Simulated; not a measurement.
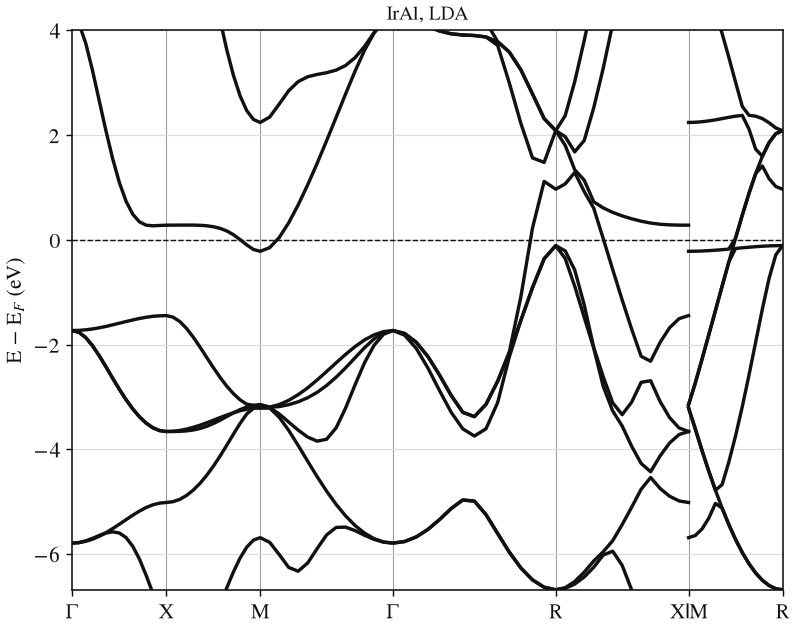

Band structure. Energies are counted from the Fermi level.

What lattice type does the k path imply?

Answer. A simple cubic lattice: the path Γ–X–M–Γ–R–X|M–R runs through the special points of its Brillouin zone.

Input of the run:

```yaml
crystal:
  lattice:
    - [2.99455485, 0.0, 0.0]
    - [0.0, 2.99455485, 0.0]
    - [0.0, 0.0, 2.99455485]
  atoms:
    - { symbol: Ir, position: [0.5, 0.5, 0.5] }
    - { symbol: Al, position: [0.0, 0.0, 0.0] }
hamiltonian:
  xc: lda
  pseudopotentials: { kind: paw }
kpoints:
  mp_grid: { grid: [9, 9, 9] }
  band_path:
    path:
      - [[0.0, 0.0, 0.0], [0.0, 0.5, 0.0], [0.5, 0.5, 0.0], [0.0, 0.0, 0.0], [0.5, 0.5, 0.5], [0.0, 0.5, 0.0]]
      - [[0.5, 0.5, 0.0], [0.5, 0.5, 0.5]]
    npoints: 14
scf:
  occupations: { method: fermi_dirac, width: 0.05 }
  n_extra_bands: 6
output:
  forces: true
  stress: true
  eigenvalues: true
  fatbands: true
```

System: CsCl-type IrAl, space group Pm-3m, 2 atoms in the cell.

LDA, built-in PAW, no spin polarisation, no spin-orbit coupling, 9×9×9 k mesh, 420 eV cutoff, Fermi-Dirac smearing of 0.05 eV.

Is there a gap at the Fermi level?

Answer. A metal: 2 bands cross the Fermi level along this path.

On which lines of the path do bands cross the Fermi level?

Answer. Bands cross the Fermi level on X–M, M–Γ, Γ–R, R–X and M–R, and not on Γ–X.

Which levels at M lie nearest to the Fermi level?

Answer. At M the nearest levels lie 0.22 eV below and 2.24 eV above the Fermi level.

Spin-orbit coupling is left out, which matters for Ir. The PAW data sets were made with another functional. The cell is at −6 GPa in this functional. The cell comes from a database of computed structures, and whether it is the stable form of this composition wasn't checked.

Time and hardware: the LDA band structure behind this (2 atoms in its input) took 1.9 s of wall time on 2 threads of Intel Xeon at 2.7 GHz, with a peak memory of 0.3 GiB. The command was `dft run input.yaml --threads 2 --pin off --max-ram 5632MiB --backend cpu --events-out ev --progress --plain --runs-dir out`. The host was shared, so the time is rough. The program was a development build.
